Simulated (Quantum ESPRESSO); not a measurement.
Projected density-of-states run of Ni (part 2 of 2)

The same run, continued: Ni (Fm-3m, 1 atom in the cell); Kohn-Sham DFT of a periodic cell, PBEsol, GBRV 1.5 PBEsol, spin-polarised (Quantum ESPRESSO 7.5); cutoff 612.26 eV, 11×11×11 k-mesh, fermi-dirac of 0.05 eV, collinear spins. The structure derives from a Materials Project entry.

Geometry of the input (Å; fractional positions):
```
0.0000  1.7376  1.7376
1.7376  0.0000  1.7376
1.7376  1.7376  0.0000
Ni 0.0000  0.0000  0.0000
```

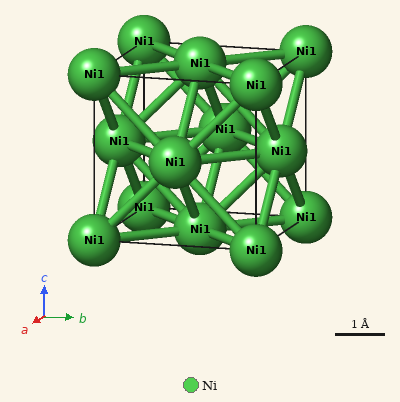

The input geometry (ball-and-stick view of the cell 4 times as large as that of the calculation, set on its symmetry axes, seen slightly off an axis; atoms are numbered from 1 in the order of the input). An atom can appear more than once, as a periodic image.

## Log, continued
```
     total energy              =    -343.08836740 Ry
     estimated scf accuracy    <       0.00007445 Ry

     total magnetization       =     0.59 Bohr mag/cell
     absolute magnetization    =     0.68 Bohr mag/cell

     iteration #  6     ecut=    45.00 Ry     beta= 0.30
     Davidson diagonalization with overlap
     ethr =  4.14E-07,  avg # of iterations =  3.1

     total energy              =    -343.08838048 Ry
     estimated scf accuracy    <       0.00019451 Ry

     total magnetization       =     0.58 Bohr mag/cell
     absolute magnetization    =     0.68 Bohr mag/cell

     iteration #  7     ecut=    45.00 Ry     beta= 0.30
     Davidson diagonalization with overlap
     ethr =  4.14E-07,  avg # of iterations =  1.9

     total energy              =    -343.08840380 Ry
     estimated scf accuracy    <       0.00000210 Ry

     total magnetization       =     0.58 Bohr mag/cell
     absolute magnetization    =     0.68 Bohr mag/cell

     iteration #  8     ecut=    45.00 Ry     beta= 0.30
     Davidson diagonalization with overlap
     ethr =  1.17E-08,  avg # of iterations =  1.0

     total energy              =    -343.08840389 Ry
     estimated scf accuracy    <       0.00000033 Ry

     total magnetization       =     0.58 Bohr mag/cell
     absolute magnetization    =     0.68 Bohr mag/cell

     iteration #  9     ecut=    45.00 Ry     beta= 0.30
     Davidson diagonalization with overlap
     ethr =  1.81E-09,  avg # of iterations =  1.7

     total energy              =    -343.08840399 Ry
     estimated scf accuracy    <       0.00000002 Ry

     total magnetization       =     0.58 Bohr mag/cell
     absolute magnetization    =     0.68 Bohr mag/cell

     iteration # 10     ecut=    45.00 Ry     beta= 0.30
     Davidson diagonalization with overlap
     ethr =  1.16E-10,  avg # of iterations =  1.2

     total energy              =    -343.08840401 Ry
     estimated scf accuracy    <          2.7E-10 Ry

     total magnetization       =     0.58 Bohr mag/cell
     absolute magnetization    =     0.68 Bohr mag/cell

     iteration # 11     ecut=    45.00 Ry     beta= 0.30
     Davidson diagonalization with overlap
     ethr =  1.51E-12,  avg # of iterations =  1.8

     Magnetic moment per site  (integrated on atomic sphere of radius R)
     atom   1 (R=0.413)  charge= 16.6691  magn=  0.6231

     End of self-consistent calculation

     Number of k-points >= 100: set verbosity='high' to print the bands.

     the Fermi energy is    18.5352 ev

!    total energy              =    -343.08840402 Ry
     estimated scf accuracy    <          9.6E-11 Ry
     smearing contrib. (-TS)   =      -0.00100109 Ry
     internal energy E=F+TS    =    -343.08740294 Ry

     The total energy is F=E-TS. E is the sum of the following terms:
     one-electron contribution =    -187.21346660 Ry
     hartree contribution      =     105.53578517 Ry
     xc contribution           =     -35.20619039 Ry
     ewald contribution        =    -226.20353111 Ry

     total magnetization       =     0.58 Bohr mag/cell
     absolute magnetization    =     0.68 Bohr mag/cell

     convergence has been achieved in  11 iterations

     Forces acting on atoms (cartesian axes, Ry/au):

     atom    1 type  1   force =     0.00000000    0.00000000    0.00000000

     Total force =     0.000000     Total SCF correction =     0.000000

     Computing stress (Cartesian axis) and pressure

          total   stress  (Ry/bohr**3)                   (kbar)     P=      -29.43
  -0.00020004  -0.00000000  -0.00000000          -29.43       -0.00       -0.00
  -0.00000000  -0.00020004   0.00000000           -0.00      -29.43        0.00
  -0.00000000   0.00000000  -0.00020004           -0.00        0.00      -29.43

=------------------------------------------------------------------------------=
   JOB DONE.
=------------------------------------------------------------------------------=
```

## File pp_density.out
```
This program is part of the open-source Quantum ESPRESSO suite
     for quantum simulation of materials; please cite
         "P. Giannozzi et al., J. Phys.:Condens. Matter 21 395502 (2009);
         "P. Giannozzi et al., J. Phys.:Condens. Matter 29 465901 (2017);
         "P. Giannozzi et al., J. Chem. Phys. 152 154105 (2020);
          URL
     in publications or presentations arising from this work. More details at

     ./tmp/pwscf.save/

     IMPORTANT: XC functional enforced from input :
     Exchange-correlation= PBESOL
                           (   1   4  10   8   0   0   0)
     Any further DFT definition will be discarded
     Please, verify this is what you really want

     G-vector sticks info
     --------------------
     sticks:   dense  smooth     PW     G-vecs:    dense   smooth      PW
     Sum         535     265     91                 8099     2891     609

     Using Slab Decomposition

     Check: negative core charge=   -0.000008

     Calling punch_plot, plot_num =   0
     Writing data to file  density.dat
     Reading data from file  density.dat

     Writing data to be plotted to file density.cube
     Plot Type: 3D                     Output format: Gaussian cube

=------------------------------------------------------------------------------=
   JOB DONE.
=------------------------------------------------------------------------------=
```

## File pp_potential.out
```
This program is part of the open-source Quantum ESPRESSO suite
     for quantum simulation of materials; please cite
         "P. Giannozzi et al., J. Phys.:Condens. Matter 21 395502 (2009);
         "P. Giannozzi et al., J. Phys.:Condens. Matter 29 465901 (2017);
         "P. Giannozzi et al., J. Chem. Phys. 152 154105 (2020);
          URL
     in publications or presentations arising from this work. More details at

     ./tmp/pwscf.save/

     IMPORTANT: XC functional enforced from input :
     Exchange-correlation= PBESOL
                           (   1   4  10   8   0   0   0)
     Any further DFT definition will be discarded
     Please, verify this is what you really want

     G-vector sticks info
     --------------------
     sticks:   dense  smooth     PW     G-vecs:    dense   smooth      PW
     Sum         535     265     91                 8099     2891     609

     Using Slab Decomposition

     Check: negative core charge=   -0.000008

     Calling punch_plot, plot_num =  11
     Writing data to file  potential.dat
     Reading data from file  potential.dat

     Writing data to be plotted to file potential.cube
     Plot Type: 3D                     Output format: Gaussian cube

=------------------------------------------------------------------------------=
   JOB DONE.
=------------------------------------------------------------------------------=
```

## File pp_spin.out
```
This program is part of the open-source Quantum ESPRESSO suite
     for quantum simulation of materials; please cite
         "P. Giannozzi et al., J. Phys.:Condens. Matter 21 395502 (2009);
         "P. Giannozzi et al., J. Phys.:Condens. Matter 29 465901 (2017);
         "P. Giannozzi et al., J. Chem. Phys. 152 154105 (2020);
          URL
     in publications or presentations arising from this work. More details at

     ./tmp/pwscf.save/

     IMPORTANT: XC functional enforced from input :
     Exchange-correlation= PBESOL
                           (   1   4  10   8   0   0   0)
     Any further DFT definition will be discarded
     Please, verify this is what you really want

     G-vector sticks info
     --------------------
     sticks:   dense  smooth     PW     G-vecs:    dense   smooth      PW
     Sum         535     265     91                 8099     2891     609

     Using Slab Decomposition

     Check: negative core charge=   -0.000008

     Calling punch_plot, plot_num =   6
     Writing data to file  spin.dat
     Reading data from file  spin.dat

     Writing data to be plotted to file spin.cube
     Plot Type: 3D                     Output format: Gaussian cube

=------------------------------------------------------------------------------=
   JOB DONE.
=------------------------------------------------------------------------------=
```

## File projwfc.out
```
This program is part of the open-source Quantum ESPRESSO suite
     for quantum simulation of materials; please cite
         "P. Giannozzi et al., J. Phys.:Condens. Matter 21 395502 (2009);
         "P. Giannozzi et al., J. Phys.:Condens. Matter 29 465901 (2017);
         "P. Giannozzi et al., J. Chem. Phys. 152 154105 (2020);
          URL
     in publications or presentations arising from this work. More details at

     ./tmp/pwscf.save/

     IMPORTANT: XC functional enforced from input :
     Exchange-correlation= PBESOL
                           (   1   4  10   8   0   0   0)
     Any further DFT definition will be discarded
     Please, verify this is what you really want

     G-vector sticks info
     --------------------
     sticks:   dense  smooth     PW     G-vecs:    dense   smooth      PW
     Sum         535     265     91                 8099     2891     609

     Using Slab Decomposition

     Check: negative core charge=   -0.000008

     Optimized tetrahedron method (read from file)
     [opt_tetra]  Optimized tetrahedron method is used.

     Calling projwave ....
     Subspace diagonalization in iterative solution of the eigenvalue problem:
     a serial algorithm will be used

  Problem Sizes
  natomwfc =           13
  nbnd     =           18
  nkstot   =          330
  npwx     =          371
  nkb      =           18

     Atomic states used for projection
     (read from pseudopotential files):

     state #   1: atom   1 (Ni ), wfc  1 (l=0 m= 1)
     state #   2: atom   1 (Ni ), wfc  2 (l=1 m= 1)
     state #   3: atom   1 (Ni ), wfc  2 (l=1 m= 2)
     state #   4: atom   1 (Ni ), wfc  2 (l=1 m= 3)
     state #   5: atom   1 (Ni ), wfc  3 (l=2 m= 1)
     state #   6: atom   1 (Ni ), wfc  3 (l=2 m= 2)
     state #   7: atom   1 (Ni ), wfc  3 (l=2 m= 3)
     state #   8: atom   1 (Ni ), wfc  3 (l=2 m= 4)
     state #   9: atom   1 (Ni ), wfc  3 (l=2 m= 5)
     state #  10: atom   1 (Ni ), wfc  4 (l=0 m= 1)
     state #  11: atom   1 (Ni ), wfc  5 (l=1 m= 1)
     state #  12: atom   1 (Ni ), wfc  5 (l=1 m= 2)
     state #  13: atom   1 (Ni ), wfc  5 (l=1 m= 3)

[... projections at each k point ...]
Lowdin Charges:

     Atom #   1: total charge =  17.9661, s =  2.4385, p =  7.0722, d =  8.4554,
                 spin up      =   9.2996, s =  1.2153,
                 spin up      =   9.2996, p =  3.5145, pz=  1.1715, px=  1.1715, py=  1.1715,
                 spin up      =   9.2996, d =  4.5698, dz2=  0.9268, dxz=  0.9054, dyz=  0.9054, dx2-y2=  0.9268, dxy=  0.9054,
                 spin down    =   8.6665, s =  1.2232,
                 spin down    =   8.6665, p =  3.5577, pz=  1.1859, px=  1.1859, py=  1.1859,
                 spin down    =   8.6665, d =  3.8856, dz2=  0.8384, dxz=  0.7363, dyz=  0.7363, dx2-y2=  0.8384, dxy=  0.7363,
                 polarization =   0.6331, s = -0.0079, p = -0.0432, d =  0.6842,
     Spilling Parameter:   0.0019

=------------------------------------------------------------------------------=
   JOB DONE.
=------------------------------------------------------------------------------=
```

## Summary

- outcome: converged
- space group (tolerance 0.01 Å): Fm-3m (225)
- electrons treated: 18
- free energy: −4667.9555 eV
- Fermi energy: 18.535 eV
- gap on the k-point mesh: none (metallic)
- net moment of the cell: 0.58 μB
- integrated absolute moment: 0.68 μB
- pressure: −2.94 GPa
- largest force (length of the vector): under 0.001 eV/Å
- hardware: 2 threads of Arm Neoverse V2, 24 GiB of memory available, shared host
- wall time: 18 s (CPU time 30 s)
- peak memory: 0.12 GiB
